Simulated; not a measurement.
Run report: W$_{16}$HS$_{32}$ (charge −1), geometry relaxation (part 3 of 3)

W$_{16}$HS$_{32}$ (defect cell, 49 atoms in the cell, total charge −1); DFT PBE, scalar-relativistic, plane waves, PAW, no spin polarisation; cutoff 420 eV, 1×1×1 k-mesh, Gaussian smearing of 0.01 eV. The structure derives from a Materials Project entry. It belongs to a series of runs on one base structure; here: H interstitial, charge -1, atoms relaxed at the host's cell.

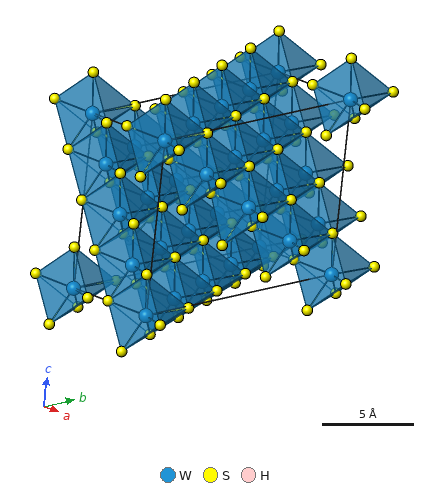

The geometry at step 4 of the log (polyhedral view of the cell of the calculation, seen slightly off an axis; polyhedra are completed across the faces of the cell).

### Trajectory as extended XYZ (Å, eV, eV/Å), 4 of the 5 frames kept, from step=1 to step=5
```
49
Lattice="0.0000 7.3618 -7.4744 6.3755 -3.6809 -7.4744 -6.3755 -3.6809 -7.4744" Properties=species:S:1:pos:R:3:forces:R:3 step=1 energy=-195068.57385
W    -3.1773    3.6848  -14.9171    0.0479  -0.0587  -0.0138
W     1.6025   -4.5940  -14.9171   -0.0269   0.0709  -0.0138
W     0.0103   -1.8361  -14.9127   -0.0427  -0.0298  -0.0696
W     0.0074    3.6882  -14.9186    0.1625  -0.0571  -0.5902
W    -1.5850    0.9269  -14.9127   -0.0472  -0.0221  -0.0696
W    -1.5934   -0.9199   -7.4587    0.2416   0.1395   0.0752
W     3.1978   -1.8377  -14.9186    0.0318   0.1693  -0.5902
W     3.1894    3.6867  -14.9057   -0.0605  -0.0856  -0.0175
W     1.6033    0.9257  -14.9066    0.0181   0.0104  -0.1041
W     1.5993   -0.9111   -7.4259   -0.2258  -0.1286   0.1234
W     0.0107    1.8406   -7.4259   -0.2243  -0.1312   0.1234
W     0.0057    0.0033  -22.3850   -0.0250  -0.0144  -0.0607
W     4.7875    0.9188  -14.9057   -0.1044  -0.0096  -0.0175
W    -1.5883   -4.5953  -14.9097    0.0278   0.0090   0.0049
W    -3.1755   -1.8334  -14.9148    0.0749   0.0432  -0.1829
W    -4.7737    0.9222  -14.9097    0.0217   0.0196   0.0049
S     3.1977   -0.0046  -13.3393    0.0401  -0.0113   0.1412
S     1.5948    2.7716  -13.3393    0.0103   0.0404   0.1412
S    -0.0139   -1.7593   -5.8296   -0.1536   0.4190   0.3001
S     0.0086    3.6865   -5.8632   -0.0014   0.0237  -0.0056
S    -1.5306    0.8676   -5.8296    0.2861  -0.3426   0.3001
S     4.7878    2.7642  -13.3405    0.0015   0.0009  -0.0216
S     3.1969   -1.8358   -5.8632    0.0198  -0.0130  -0.0056
S    -3.1766    0.0061  -13.3435   -0.0057  -0.0046   0.0605
S     1.6116    0.9305   -5.8640   -0.1672  -0.0966   0.1129
S    -4.7714    2.7662  -13.3461    0.0043   0.0000  -0.0208
S     0.0099   -5.5152  -13.3461    0.0022   0.0037  -0.0208
S     0.0075    0.0043  -13.3439    0.0154   0.0089  -0.0152
S    -1.5830   -2.7541  -13.3435   -0.0068  -0.0027   0.0605
S    -1.5836    2.7702  -13.3467    0.0023   0.0193   0.0746
S    -3.1829   -1.8376   -5.8795   -0.0201  -0.0116  -0.0001
S     1.6073   -2.7566  -13.3467    0.0179  -0.0076   0.0746
S     3.1936    0.0026  -16.4758   -0.0205  -0.0085   0.0227
S     1.5990    2.7645  -16.4758   -0.0176  -0.0135   0.0227
S     0.0135   -1.8337   -9.0057   -0.0084   0.0032  -0.0890
S     0.0065    3.6818   -8.9992    0.0157   0.0317  -0.0418
S    -1.5813    0.9285   -9.0057   -0.0014  -0.0089  -0.0890
S     4.7845    2.7624  -16.4720    0.0133   0.0077   0.0284
S     3.1918   -1.8353   -8.9992    0.0353  -0.0022  -0.0418
S    -3.1790    0.0064  -16.4795   -0.0001   0.0013   0.0054
S     1.6004    0.9240   -9.0000    0.0004   0.0002  -0.0191
S    -4.7779    2.7620  -16.4781   -0.0042   0.0095   0.0264
S     0.0030   -5.5188  -16.4781    0.0061  -0.0083   0.0264
S     0.0111    0.0064  -16.4775    0.0067   0.0039   0.0264
S    -1.5840   -2.7562  -16.4795    0.0011  -0.0007   0.0054
S    -1.5824    2.7654  -16.4841   -0.0413  -0.0215   0.0396
S    -3.1936   -1.8438   -9.0197   -0.0874  -0.0505  -0.0242
S     1.6037   -2.7531  -16.4841   -0.0392  -0.0250   0.0396
H    -0.4595   -0.2653   -4.8895    0.2269   0.1310   0.2835
49
Lattice="0.0000 7.3618 -7.4744 6.3755 -3.6809 -7.4744 -6.3755 -3.6809 -7.4744" Properties=species:S:1:pos:R:3:forces:R:3 step=2 energy=-195068.61660
W    -3.1685    3.6805  -14.9199   -0.0050   0.0188   0.0121
W     1.6031   -4.5842  -14.9199    0.0138  -0.0137   0.0121
W     0.0064   -1.8416  -14.9183    0.0749   0.1099   0.0187
W     0.0244    3.7219  -14.9536   -0.2392  -0.2868   0.0381
W    -1.5916    0.9264  -14.9183    0.1327   0.0099   0.0187
W    -1.5696   -0.9062   -7.4613    0.0409   0.0236   0.5301
W     3.2355   -1.8398  -14.9536   -0.3680  -0.0638   0.0381
W     3.1759    3.6759  -14.9115    0.0721   0.0510   0.0216
W     1.6120    0.9307  -14.9143   -0.1518  -0.0876  -0.0042
W     1.5603   -0.9304   -7.4124    0.1365   0.1132   0.0428
W    -0.0256    1.8164   -7.4124    0.1663   0.0616   0.0428
W     0.0008    0.0004  -22.3914    0.0265   0.0153  -0.0003
W     4.7713    0.9124  -14.9115    0.0802   0.0369   0.0216
W    -1.5941   -4.5954  -14.9092   -0.0312   0.0190   0.0058
W    -3.1905   -1.8420  -14.9179    0.0652   0.0376  -0.0253
W    -4.7768    0.9172  -14.9092    0.0009  -0.0366   0.0058
S     3.1990   -0.0225  -13.3378    0.0341   0.0284  -0.0767
S     1.5800    2.7817  -13.3378    0.0416   0.0153  -0.0767
S    -0.0407   -1.7072   -5.7718    0.1914  -0.2530  -0.2597
S    -0.0041    3.6824   -5.8697   -0.0035   0.0068   0.0325
S    -1.4988    0.8183   -5.7718   -0.1234   0.2922  -0.2597
S     4.7806    2.7601  -13.3498   -0.0142  -0.0082   0.0171
S     3.1870   -1.8448   -5.8697    0.0042  -0.0065   0.0325
S    -3.1796   -0.0007  -13.3423   -0.0336   0.0042  -0.0147
S     1.5804    0.9124   -5.8541    0.1095   0.0632   0.0046
S    -4.7709    2.7667  -13.3542    0.0094  -0.0057   0.0084
S     0.0106   -5.5150  -13.3542   -0.0002   0.0110   0.0084
S     0.0114    0.0066  -13.3570   -0.0202  -0.0117   0.0004
S    -1.5905   -2.7532  -13.3423   -0.0132  -0.0312  -0.0147
S    -1.5558    2.7842  -13.3609   -0.0371   0.0148  -0.0278
S    -3.1740   -1.8325   -5.8924   -0.1000  -0.0577  -0.0012
S     1.6333   -2.7394  -13.3609   -0.0057  -0.0395  -0.0278
S     3.1901    0.0060  -16.4949    0.0263  -0.0133   0.0349
S     1.6003    2.7597  -16.4949    0.0016   0.0294   0.0349
S     0.0070   -1.8140   -9.0461    0.0381  -0.0330   0.1171
S    -0.0005    3.6668   -8.9914    0.0019   0.0326  -0.0508
S    -1.5675    0.9131   -9.0461   -0.0095   0.0495   0.1171
S     4.7784    2.7588  -16.4735    0.0211   0.0122  -0.0346
S     3.1753   -1.8338   -8.9914    0.0292  -0.0146  -0.0508
S    -3.1855    0.0003  -16.4808   -0.0285  -0.0218   0.0199
S     1.5741    0.9088   -8.9877    0.0407   0.0235   0.0166
S    -4.7762    2.7596  -16.4750   -0.0142  -0.0081  -0.0082
S     0.0018   -5.5161  -16.4750   -0.0141  -0.0082  -0.0082
S     0.0125    0.0072  -16.4754   -0.0322  -0.0186  -0.0239
S    -1.5925   -2.7588  -16.4808   -0.0331  -0.0138   0.0199
S    -1.5796    2.7652  -16.4881    0.0054   0.0063  -0.0207
S    -3.1909   -1.8422   -9.0138   -0.0571  -0.0329  -0.1012
S     1.6049   -2.7505  -16.4881    0.0082   0.0015  -0.0207
H    -0.3429   -0.1979   -4.7485   -0.0368  -0.0212  -0.1654
49
Lattice="0.0000 7.3618 -7.4744 6.3755 -3.6809 -7.4744 -6.3755 -3.6809 -7.4744" Properties=species:S:1:pos:R:3:forces:R:3 step=4 energy=-195068.66757
W    -3.1738    3.6786  -14.9186   -0.0059   0.0155  -0.0201
W     1.5989   -4.5879  -14.9186    0.0105  -0.0129  -0.0201
W     0.0075   -1.8387  -14.9207   -0.0095  -0.0119   0.0003
W     0.0098    3.6977  -14.9489   -0.0080   0.0160   0.0093
W    -1.5886    0.9258  -14.9207   -0.0151  -0.0023   0.0003
W    -1.5760   -0.9099   -7.4285   -0.0063  -0.0037  -0.0160
W     3.2071   -1.8404  -14.9489    0.0099  -0.0149   0.0093
W     3.1816    3.6790  -14.9140    0.0017   0.0046  -0.0047
W     1.6016    0.9247  -14.9206    0.0035   0.0020  -0.0050
W     1.5824   -0.9209   -7.4108   -0.0035   0.0223   0.0022
W    -0.0063    1.8308   -7.4108    0.0176  -0.0142   0.0022
W     0.0012    0.0007  -22.3918   -0.0049  -0.0028   0.0003
W     4.7769    0.9159  -14.9140    0.0049  -0.0008  -0.0047
W    -1.5932   -4.5958  -14.9107    0.0024  -0.0051  -0.0025
W    -3.1810   -1.8366  -14.9214   -0.0063  -0.0036   0.0294
W    -4.7767    0.9182  -14.9107   -0.0032   0.0046  -0.0025
S     3.1961   -0.0157  -13.3481   -0.0124   0.0052   0.0063
S     1.5844    2.7758  -13.3481   -0.0017  -0.0133   0.0063
S    -0.0165   -1.7280   -5.7874    0.0021  -0.0286   0.0287
S    -0.0013    3.6909   -5.8664    0.0041   0.0018   0.0080
S    -1.5048    0.8497   -5.7874   -0.0237   0.0161   0.0287
S     4.7802    2.7598  -13.3500    0.0072   0.0041   0.0029
S     3.1958   -1.8466   -5.8664    0.0036   0.0027   0.0080
S    -3.1791    0.0028  -13.3444    0.0067  -0.0029  -0.0038
S     1.5977    0.9224   -5.8512   -0.0047  -0.0027   0.0057
S    -4.7735    2.7645  -13.3524   -0.0012  -0.0017   0.0045
S     0.0073   -5.5162  -13.3524   -0.0020  -0.0002   0.0045
S     0.0080    0.0046  -13.3568   -0.0013  -0.0007  -0.0028
S    -1.5871   -2.7546  -13.3444    0.0008   0.0073  -0.0038
S    -1.5701    2.7777  -13.3569    0.0004  -0.0200   0.0055
S    -3.1913   -1.8425   -5.8807   -0.0015  -0.0009   0.0159
S     1.6205   -2.7486  -13.3569   -0.0172   0.0103   0.0055
S     3.1908    0.0031  -16.4923   -0.0080   0.0035  -0.0113
S     1.5981    2.7618  -16.4923   -0.0010  -0.0087  -0.0113
S     0.0065   -1.8177   -9.0105   -0.0073   0.0032  -0.0263
S     0.0023    3.6742   -8.9990    0.0049  -0.0065   0.0078
S    -1.5709    0.9145   -9.0105   -0.0009  -0.0079  -0.0263
S     4.7818    2.7608  -16.4784    0.0056   0.0032  -0.0027
S     3.1831   -1.8351   -8.9990   -0.0032   0.0075   0.0078
S    -3.1864    0.0018  -16.4828    0.0068   0.0078  -0.0070
S     1.5858    0.9156   -8.9888   -0.0003  -0.0002  -0.0008
S    -4.7789    2.7598  -16.4771    0.0001  -0.0003  -0.0075
S     0.0006   -5.5185  -16.4771   -0.0002   0.0002  -0.0075
S     0.0056    0.0032  -16.4863    0.0032   0.0018   0.0084
S    -1.5916   -2.7604  -16.4828    0.0101   0.0020  -0.0070
S    -1.5895    2.7625  -16.4936    0.0031  -0.0040   0.0007
S    -3.1901   -1.8418   -9.0117    0.0126   0.0073   0.0332
S     1.5977   -2.7578  -16.4936   -0.0019   0.0047   0.0007
H    -0.3324   -0.1919   -4.7776    0.0294   0.0170  -0.0482
49
Lattice="0.0000 7.3618 -7.4744 6.3755 -3.6809 -7.4744 -6.3755 -3.6809 -7.4744" Properties=species:S:1:pos:R:3:forces:R:3 step=5 energy=-195068.66868
W    -3.1743    3.6784  -14.9180   -0.0014   0.0146  -0.0088
W     1.5984   -4.5882  -14.9180    0.0120  -0.0085  -0.0088
W     0.0066   -1.8391  -14.9200   -0.0056  -0.0069   0.0001
W     0.0089    3.6975  -14.9474   -0.0021   0.0114   0.0008
W    -1.5894    0.9253  -14.9200   -0.0088  -0.0014   0.0001
W    -1.5759   -0.9098   -7.4267   -0.0096  -0.0055  -0.0120
W     3.2066   -1.8411  -14.9474    0.0088  -0.0075   0.0008
W     3.1813    3.6787  -14.9145    0.0024   0.0055  -0.0014
W     1.6012    0.9244  -14.9204    0.0022   0.0013  -0.0038
W     1.5824   -0.9200   -7.4117   -0.0076   0.0040   0.0063
W    -0.0056    1.8304   -7.4117   -0.0003  -0.0086   0.0063
W     0.0009    0.0005  -22.3929   -0.0018  -0.0010   0.0075
W     4.7765    0.9157  -14.9145    0.0060  -0.0007  -0.0014
W    -1.5931   -4.5958  -14.9111   -0.0028  -0.0063  -0.0010
W    -3.1822   -1.8372  -14.9213   -0.0034  -0.0020   0.0200
W    -4.7766    0.9183  -14.9111   -0.0068   0.0007  -0.0010
S     3.1955   -0.0152  -13.3478   -0.0070   0.0010   0.0037
S     1.5845    2.7750  -13.3478   -0.0026  -0.0066   0.0037
S    -0.0155   -1.7281   -5.7862    0.0128  -0.0157   0.0066
S    -0.0010    3.6908   -5.8671    0.0003   0.0000   0.0040
S    -1.5043    0.8506   -5.7862   -0.0072   0.0189   0.0066
S     4.7803    2.7599  -13.3508    0.0036   0.0021   0.0021
S     3.1958   -1.8463   -5.8671    0.0002   0.0002   0.0040
S    -3.1800    0.0020  -13.3441    0.0053  -0.0010  -0.0046
S     1.5950    0.9209   -5.8508    0.0069   0.0040   0.0036
S    -4.7745    2.7641  -13.3525   -0.0012  -0.0001   0.0020
S     0.0065   -5.5169  -13.3525   -0.0007  -0.0010   0.0020
S     0.0073    0.0042  -13.3563   -0.0005  -0.0003  -0.0010
S    -1.5883   -2.7549  -13.3441    0.0018   0.0051  -0.0046
S    -1.5713    2.7764  -13.3555    0.0028  -0.0105   0.0010
S    -3.1922   -1.8430   -5.8790    0.0017   0.0010   0.0062
S     1.6188   -2.7490  -13.3555   -0.0077   0.0076   0.0010
S     3.1900    0.0023  -16.4921   -0.0047   0.0011  -0.0040
S     1.5970    2.7614  -16.4921   -0.0014  -0.0046  -0.0040
S     0.0054   -1.8181   -9.0106   -0.0047   0.0022  -0.0083
S     0.0023    3.6745   -8.9994    0.0034  -0.0074   0.0054
S    -1.5718    0.9137   -9.0106   -0.0004  -0.0052  -0.0083
S     4.7813    2.7605  -16.4792    0.0045   0.0026  -0.0010
S     3.1834   -1.8353   -8.9994   -0.0047   0.0067   0.0054
S    -3.1861    0.0016  -16.4829    0.0030   0.0044  -0.0039
S     1.5859    0.9156   -8.9904   -0.0021  -0.0012   0.0021
S    -4.7783    2.7599  -16.4776   -0.0020   0.0004  -0.0074
S     0.0010   -5.5181  -16.4776   -0.0006  -0.0020  -0.0074
S     0.0050    0.0029  -16.4854    0.0015   0.0009   0.0035
S    -1.5916   -2.7601  -16.4829    0.0053   0.0004  -0.0039
S    -1.5895    2.7621  -16.4925   -0.0001  -0.0023   0.0000
S    -3.1891   -1.8412   -9.0090    0.0033   0.0019   0.0127
S     1.5973   -2.7576  -16.4925   -0.0020   0.0011   0.0000
H    -0.3144   -0.1815   -4.7888    0.0121   0.0070  -0.0210
```

This output came from the following input.

### Input
```yaml
crystal:
  lattice:
    - [0.0, 7.3617871071, -7.4744493696]
    - [6.375494652, -3.6808935536, -7.4744493696]
    - [-6.375494652, -3.6808935536, -7.4744493696]
  atoms:
    - { symbol: W, position: [0.998933837, 0.2492283311, 0.7475837152] }
    - { symbol: W, position: [0.2492283311, 0.998933837, 0.7475837152] }
    - { symbol: W, position: [0.4987761967, 0.7489924925, 0.7473845082] }
    - { symbol: W, position: [0.9993147661, 0.4988959284, 0.4977373226] }
    - { symbol: W, position: [0.7489924925, 0.4987761967, 0.7473845082] }
    - { symbol: W, position: [0.2493208576, 0.2493208576, 0.4992456868] }
    - { symbol: W, position: [0.4988959284, 0.9993147661, 0.4977373226] }
    - { symbol: W, position: [0.9985975558, 0.7479410423, 0.2476824076] }
    - { symbol: W, position: [0.7486074674, 0.7486074674, 0.4971296742] }
    - { symbol: W, position: [0.2486630667, 0.4978467858, 0.2469915435] }
    - { symbol: W, position: [0.4978467858, 0.2486630667, 0.2469915435] }
    - { symbol: W, position: [0.9985868693, 0.9985868693, 0.9976953913] }
    - { symbol: W, position: [0.7479410423, 0.9985975558, 0.2476824076] }
    - { symbol: W, position: [0.2487837435, 0.7484283274, 0.9975477504] }
    - { symbol: W, position: [0.4991171572, 0.4991171572, 0.9971995573] }
    - { symbol: W, position: [0.7484283274, 0.2487837435, 0.9975477504] }
    - { symbol: S, position: [0.5944626167, 0.8458711899, 0.3443164657] }
    - { symbol: S, position: [0.8458711899, 0.5944626167, 0.3443164657] }
    - { symbol: S, position: [0.1006568521, 0.3385487477, 0.3407305783] }
    - { symbol: S, position: [0.5953225467, 0.0952292064, 0.0938801238] }
    - { symbol: S, position: [0.3385487477, 0.1006568521, 0.3407305783] }
    - { symbol: S, position: [0.845261211, 0.845261211, 0.094295079] }
    - { symbol: S, position: [0.0952292064, 0.5953225467, 0.0938801238] }
    - { symbol: S, position: [0.595629291, 0.3456728944, 0.8439185186] }
    - { symbol: S, position: [0.34577605, 0.34577605, 0.092993681] }
    - { symbol: S, position: [0.8456843441, 0.0957412375, 0.8441364338] }
    - { symbol: S, position: [0.0957412375, 0.8456843441, 0.8441364338] }
    - { symbol: S, position: [0.5954840631, 0.5954840631, 0.5943023274] }
    - { symbol: S, position: [0.3456728944, 0.595629291, 0.8439185186] }
    - { symbol: S, position: [0.8460795475, 0.3455833135, 0.5939750485] }
    - { symbol: S, position: [0.0957935878, 0.0957935878, 0.5950310984] }
    - { symbol: S, position: [0.3455833135, 0.8460795475, 0.5939750485] }
    - { symbol: S, position: [0.7349947809, 0.9851036578, 0.4841830595] }
    - { symbol: S, position: [0.9851036578, 0.7349947809, 0.4841830595] }
    - { symbol: S, position: [0.2355640824, 0.4857054986, 0.4835902922] }
    - { symbol: S, position: [0.7347473533, 0.2351312756, 0.2341168426] }
    - { symbol: S, position: [0.4857054986, 0.2355640824, 0.4835902922] }
    - { symbol: S, position: [0.9847458565, 0.9847458565, 0.2342865197] }
    - { symbol: S, position: [0.2351312756, 0.7347473533, 0.2341168426] }
    - { symbol: S, position: [0.7355031642, 0.48532714, 0.9839498617] }
    - { symbol: S, position: [0.4850380038, 0.4850380038, 0.2340199953] }
    - { symbol: S, position: [0.9849828775, 0.2350957404, 0.9845121521] }
    - { symbol: S, position: [0.2350957404, 0.9849828775, 0.9845121521] }
    - { symbol: S, position: [0.7354173381, 0.7354173381, 0.7336774854] }
    - { symbol: S, position: [0.48532714, 0.7355031642, 0.9839498617] }
    - { symbol: S, position: [0.9855556119, 0.4858156595, 0.7340191556] }
    - { symbol: S, position: [0.2352733627, 0.2352733627, 0.7361887346] }
    - { symbol: S, position: [0.4858156595, 0.9855556119, 0.7340191556] }
    - { symbol: H, position: [0.1940299726, 0.1940299726, 0.26609821] }
  host:
    lattice:
      - [1.593873663, 0.9202233884, 7.4744493696]
      - [-1.593873663, 0.9202233884, 7.4744493696]
      - [0.0, -1.8404467768, 7.4744493696]
    atoms:
      - { symbol: W, position: [0.0006774491, 0.0006774491, 0.0006774491] }
      - { symbol: S, position: [0.4040742703, 0.4040742703, 0.4040742703] }
      - { symbol: S, position: [0.2639482806, 0.2639482806, 0.2639482806] }
total_charge: -1
basis:
  ecutwfc: 420
  xc_grid: 2
kpoints:
  mp_grid: { grid: [1, 1, 1], shift: [0.0, 0.0, 0.0] }
hamiltonian:
  xc: pbe
scf:
  occupations: { method: gaussian, width: 0.01 }
output:
  forces: true
  stress: false
  eigenvalues: true
  charged_corrections:
    defect_position: [0.1640625, 0.1640625, 0.171875]
    epsilon: [[11.5894, 0.0, 0.0], [0.0, 11.5894, 0.0], [0.0, 0.0, 3.2073]]
relax:
  adjacent_minimum: "off"
  f_tol: 0.025
  max_steps: 45
```

Run as:
```bash
dft run input.yaml --threads 4 --pin off --max-ram 10240MiB --backend cpu --events-out ev --progress --plain --runs-dir out
```

### Summary

| quantity | value |
| --- | --- |
| outcome | converged |
| electrons treated | 418 |
| free energy | −195068.6687 eV |
| Fermi energy | 9.644 eV |
| gap on the k-point mesh | 1.12 eV |
| final volume | 1052.44 Å³ |
| largest force (length of the vector) at the end | 0.025 eV/Å |
| hardware | 4 threads of Intel Xeon (Granite Rapids), 32 GiB of memory available, shared host |
| wall time | 28 s (CPU time 99 s) |
| peak memory | 1.2 GiB |

### Notes

The k-point mesh is coarse (a preliminary or cheap run), so energies and forces are approximate. The cell is charged and computed with a neutralising background, so its energy and pressure depend on the cell and aren't those of a real crystal. The mesh needn't hold the band edges, so the true gap of this method can differ. Spin–orbit coupling is left out, which matters for W.
